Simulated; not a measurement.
## Electronic structure of Ni in real space

Input file:

```
crystal:
  lattice:
    - [-0.0176795, 1.75911025, 1.75911025]
    - [1.75911025, -0.0176795, 1.75911025]
    - [1.75911025, 1.75911025, -0.0176795]
  atoms:
    - { symbol: Ni, position: [0.0, 0.0, 0.0], spin: 1.5 }
magnetization:
  spin_polarized: true
kpoints:
  mp_grid: { grid: [20, 20, 20] }
scf:
  occupations: { method: fermi_dirac, width: 0.05 }
hamiltonian:
  xc: lda
  pseudopotentials: { kind: paw }
output:
  forces: true
  stress: true
  eigenvalues: true
  efg: { contact_densities: true }
  write_density: true
  write_potential: true
  elf: true
  volumetric_format: npy
```

Launched as:

```sh
dft run input.yaml --threads 1 --pin off --max-ram 3072MiB --backend cpu --events-out ev --progress --plain --runs-dir out
```

Below, planes, directions and counts refer to the conventional cell (a = 2.51 Å, b = 2.51 Å, c = 6.06 Å, α = 90.00°, β = 90.00°, γ = 120.00°).

Space group R-3m; changed on purpose from its base cell (equal xy, yz and zx shear strains of -1 %, PAW files); computed pressure about −19 GPa in this cell; spin-polarised.

The calculation used an electronic-structure code, DFT, LDA, PAW with the program's default frozen-core files, scalar-relativistic.

The density is the valence pseudo-density of a PAW calculation; it isn't the true density close to the nuclei.

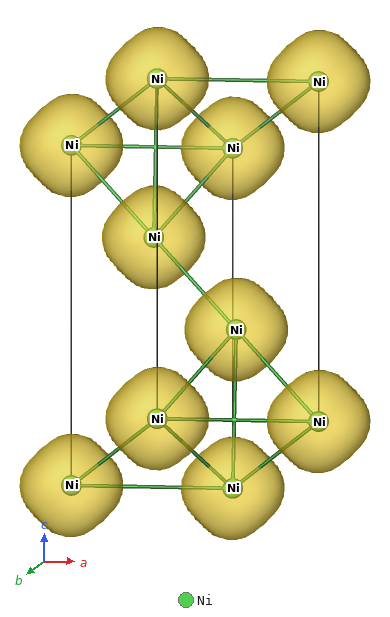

Figure 1. Isosurfaces of the spin density (up minus down) at +0.04 (yellow) and −0.04 e/Å³ (cyan), seen at an oblique angle. Sticks mark near contacts.

**Describe the spin distribution.**

The largest spin moments sit on Ni: +0.7 μB (×3) in one cell of 3 atoms: parallel main moments, as the calculation's own cell holds one site of this kind. The cell of the calculation (1 atoms) carries 0.6 μB of net spin moment. Only one sign reaches the isovalue.

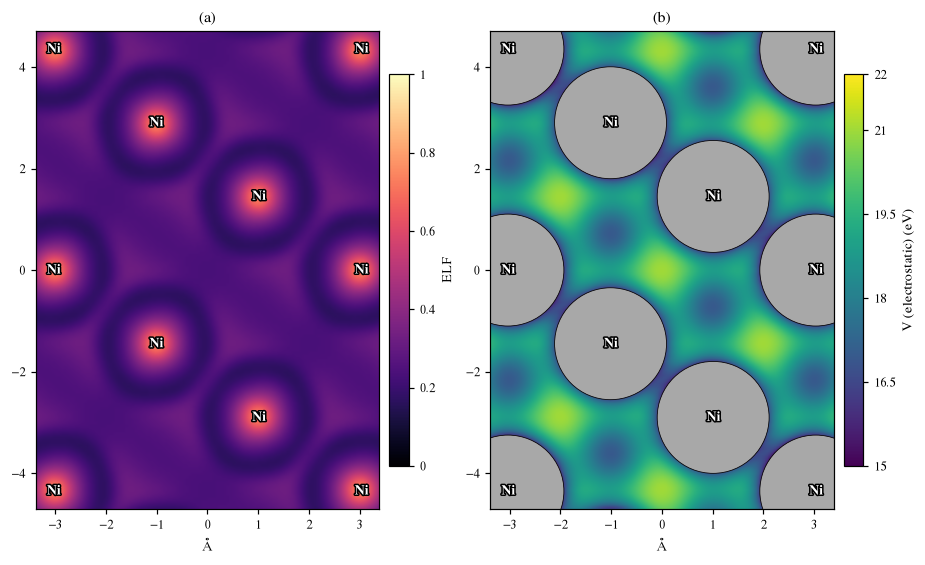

Figure 2. (a) ELF; (b) electrostatic potential (local pseudopotential plus Hartree) felt by an electron on the (110) plane of the conventional cell. Grey discs cover the atomic cores in the potential map.

**What do the fields say about this system?**

Atoms in the plane: Ni.
Ni–Ni (2.49 Å): the ELF is about 0.25 at the midpoint (no localised pair shows between them).
The features right at Ni lie inside the PAW spheres, where the map follows smoothed inner orbitals and isn't to be read closely.
Outside the cores the potential energy rises away from the atoms and is highest about 1.7 Å from the nearest atoms; its zero is arbitrary.

**Does the calculation give a band gap?**

It is metallic or semimetallic at this level of theory: no gap opens.

Timing: the run behind this took 29 s on one thread of Arm Neoverse V1, with a peak memory of 0.5 GiB. The host was shared with other jobs. The program was a development build.
